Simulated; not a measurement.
Consider MgS.

Input

```
crystal:
  lattice:
    - [0.0, 2.60165, 2.60165]
    - [2.60165, 0.0, 2.60165]
    - [2.60165, 2.60165, 0.0]
  atoms:
    - { symbol: S, position: [0.497997, 0.484437, 0.50265], spin: -0.34 }
    - { symbol: Mg, position: [0.005001, 0.000784, -0.005539] }
hamiltonian:
  xc: { exchange: rpw86, correlation: pbe }
  pseudopotentials: { kind: paw, core: small }
magnetization:
  spin_polarized: true
kpoints:
  mp_grid: { grid: [7, 7, 7] }
scf:
  occupations: { method: gaussian, width: 0.02 }
output:
  forces: true
  stress: true
  write_density: true
  write_potential: true
  elf: true
  volumetric_format: npy
relax:
  f_tol: 0.01
  max_steps: 40
```

Command:

```sh
dft run input.yaml --threads 1 --pin off --max-ram 2560MiB --backend cpu --events-out ev --progress --plain --runs-dir out
```

Below, planes, directions and counts refer to the conventional cell (a = 5.20 Å, b = 5.20 Å, c = 5.20 Å, α = 90.00°, β = 90.00°, γ = 90.00°).

The fields are those of the relaxed geometry.

Space group Fm-3m (the run itself found P1); changed on purpose from its base cell (atoms moved at random by about 0.05 A); computed pressure about 3 GPa in this cell; the program warned that a starting moment wasn't kept; spin-polarised, but the moments vanished.

Computed with Kohn-Sham DFT of a periodic cell, rPW86-PBE, built-in PAW small core.

What can the converged valence pseudo-density and electron localisation function tell about the bonding?

Answer. Mg–S (2.60 Å): ρ is about 0.27 e/Å³ halfway; the ELF peaks at about 0.90 in the valence shell of S, 0.9 Å from its nucleus, and falls to about 0.05 next to Mg (a closed-shell, largely ionic contact).

Does the calculation give a band gap?

Answer. It is gapped, with a Kohn–Sham gap of 3.0 eV on the k-point mesh, an upper bound to the gap of this method.

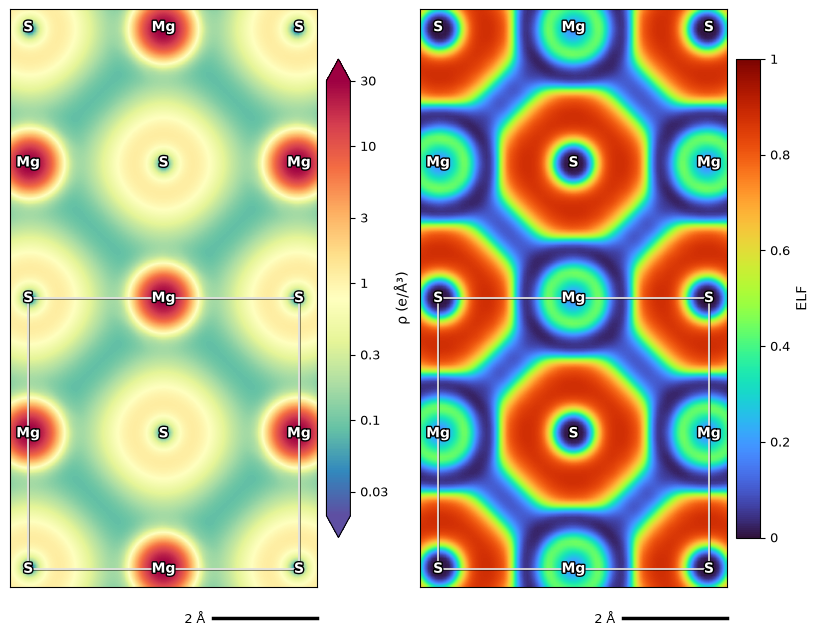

Computed valence pseudo-density and electron localisation function on the (100) plane of the conventional cell, in this order. 

Core electrons are frozen (PAW), and the valence fields are smoothed inside the atomic spheres.

The rPW86-PBE relaxation behind this (2 atoms in its input) took 72 s of wall time on one thread of Arm Neoverse V1, with a peak memory of 0.46 GiB. The host was shared, so the time is rough. The program was a development build.
